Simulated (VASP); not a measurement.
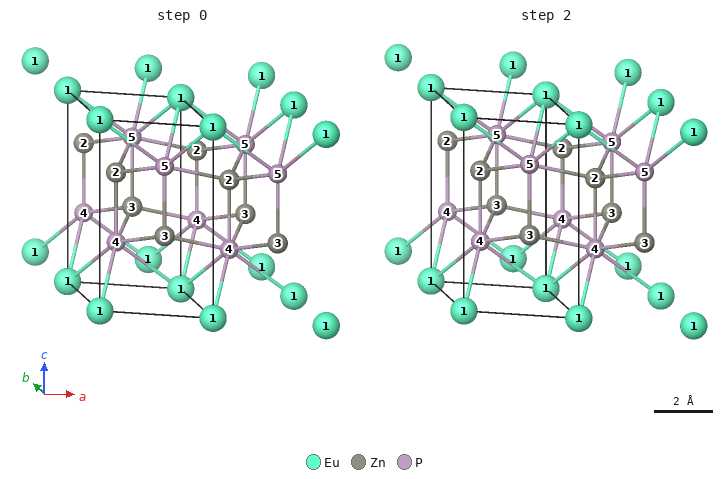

The structure of a crystal of EuZn₂P₂ (set up in P-3m1) before (left) and after (right) a relaxation, at one scale.

A ball-and-stick model of the cell of the calculation, repeated 2 × 2 × 1 with one cell outlined, seen slightly off an axis.

The run lets cell and atoms move.

Level of theory: Kohn-Sham DFT of a periodic cell, RPBE, VASP PAW PBE potentials, recommended in VASP.

Input file:
```
SYSTEM = EuZn2P2
ALGO     = Normal         ! electronic algorithm
EDIFF    = 1E-6           ! SCF threshold, eV
EDIFFG   = -0.01          ! ionic threshold
ENCUT    = 600            ! plane-wave cutoff, eV
GGA      = RP             ! functional
IBRION   = 2              ! ionic algorithm
ISIF     = 3              ! what is computed and relaxed
ISMEAR   = -1             ! smearing method
ISPIN    = 2              ! spin polarisation
LASPH    = .TRUE.         ! aspherical terms in the spheres
LCHARG   = .FALSE.        ! write CHGCAR
LMAXMIX  = 6              ! l up to which the mixer works
LORBIT   = 11             ! projections on sites
LREAL    = .FALSE.        ! projectors in reciprocal space
LWAVE    = .FALSE.        ! write WAVECAR
MAGMOM   = 7 0 0 0 0      ! initial moments
NELM     = 100            ! most SCF steps
NSW      = 40             ! ionic steps
PREC     = Accurate       ! precision mode
SIGMA    = 0.05           ! smearing width, eV
```

Run as
```bash
cat potpaw_PBE.64/Eu/POTCAR potpaw_PBE.64/Zn/POTCAR potpaw_PBE.64/P/POTCAR > POTCAR
mpirun -np 1 vasp_std > vasp.out
```

### Describe what moved and what it gained.

The run was cut off at its time limit before it had confirmed the relaxation, so the last structure need not be the relaxed one. The energy falls by 41.9 meV per cell of the calculation in 2 geometry steps. The largest force component goes from 0.26 to 0.068 eV/Å. The pressure goes from 2.95 to 0.07 GPa. The largest moves relative to the cell, 0.011 Å, are those of P4 and P5. P5 goes along +c. By element the largest moves are P 0.011 Å, Zn 0.001 Å. Eu stays in place. Cell: a = b 4.064 → 4.128 Å (+1.6 %), c 6.911 → 6.993 Å (+1.2 %). Volume +4.4 %. Some distances before and after: Zn2–P4 2.514 → 2.556 Å, Zn2–P5 2.438 → 2.478 Å, Eu1–P4 2.999 → 3.035 Å. The space group stays P-3m1 (No. 164).

Timing: the RPBE cell relaxation behind this (5 atoms in its input) was stopped at its time limit after 26 min of wall time on one MPI rank of Intel Xeon Platinum 8175M (Skylake/Cascade Lake). The host was shared with other jobs, which can slow a run.
